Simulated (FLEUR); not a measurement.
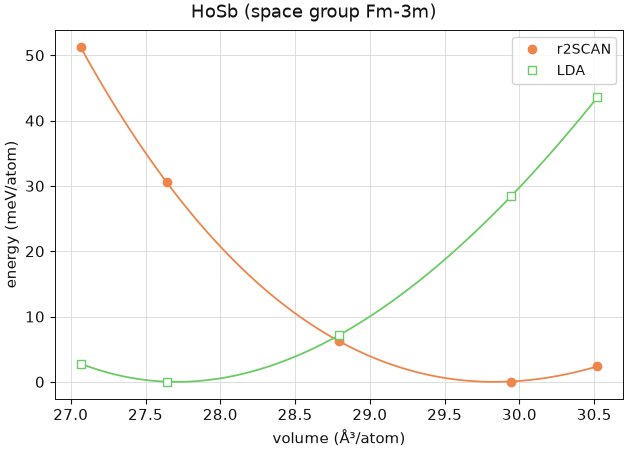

How it was computed, with FLEUR MaX-R8.1 (later development tree): all-electron LAPW DFT, collinear spins; energies at scaled volumes of the given cell, shape and fractions fixed, counted from the fit's minimum, third-order Birch-Murnaghan fit. All runs: collinear spin.

- k mesh: 8×8×8
- occupations: Fermi–Dirac
- smearing width: 0.05 eV
- potentials: all electron

Caption: Energy against volume, with one curve for each functional, for HoSb (space group Fm-3m).

The fitted equilibrium volumes, smallest first, are LDA 27.709, r2SCAN 29.833 Å³/atom. The fitted bulk moduli, smallest first, are r2SCAN 50.6, LDA 57.6 GPa.

Caveats: may lie on a higher state.
